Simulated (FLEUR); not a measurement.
System: Ti₃Al, space group P-6m2 (No. 187).

Starting cell:
```cif
data_structure
_symmetry_space_group_name_H-M 'P 1'
_symmetry_Int_Tables_number 1
_cell_length_a 2.9275
_cell_length_b 2.9275
_cell_length_c 9.2264
_cell_angle_alpha 90.000
_cell_angle_beta 90.000
_cell_angle_gamma 120.000
_cell_volume 68.48
loop_
_atom_site_label
_atom_site_type_symbol
_atom_site_fract_x
_atom_site_fract_y
_atom_site_fract_z
_atom_site_occupancy
Ti1 Ti 0.33333 0.66667 0.24941 1
Ti2 Ti 0.33333 0.66667 0.75059 1
Ti3 Ti 0.66667 0.33333 0.00000 1
Al1 Al 0.66667 0.33333 0.50000 1
```

Computed with FLEUR MaX-R8.1 (later development tree): all-electron LAPW DFT, no spin polarisation; energies at scaled volumes of the given cell, shape and fractions fixed, counted from the fit's minimum, third-order Birch-Murnaghan fit. Level: r2SCAN.

k mesh 10×10×3; occupations Fermi–Dirac; smearing width 0.05 eV; potentials all electron; program settings basis FLAPW, kmax 4.1 1/bohr.

Describe the result: the energy against volume. The volume takes the values 16.09, 16.44, 17.12, 17.80, 18.15 Å³/atom.

A third-order Birch–Murnaghan fit gives V0 = 17.01 Å³/atom, B0 = 116 GPa and B′ = 3.6. The energy is 19.46 meV/atom at volume 16.09 Å³/atom and 25.11 meV/atom at 18.15 Å³/atom; the lowest computed point is at volume 17.12 Å³/atom (0.26 meV/atom), and no other minimum shows.

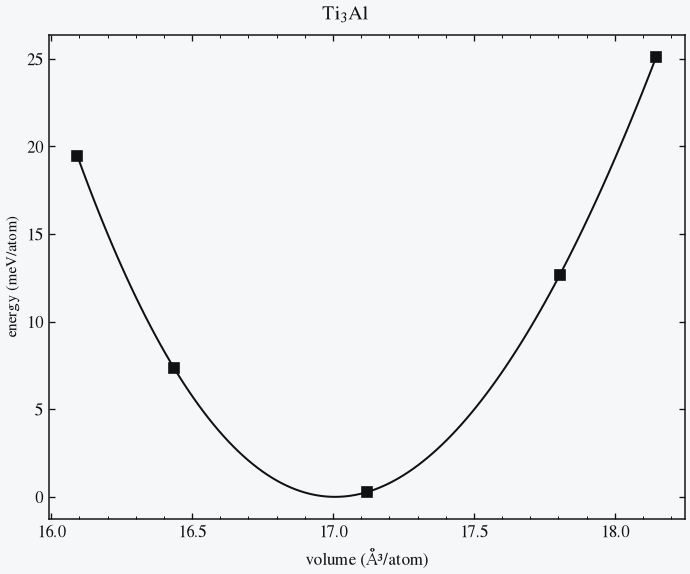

Limits of the calculation: the atomic fractions, and in a volume scan the shape, are frozen while scaling, which makes layered, chain and framework solids too stiff.
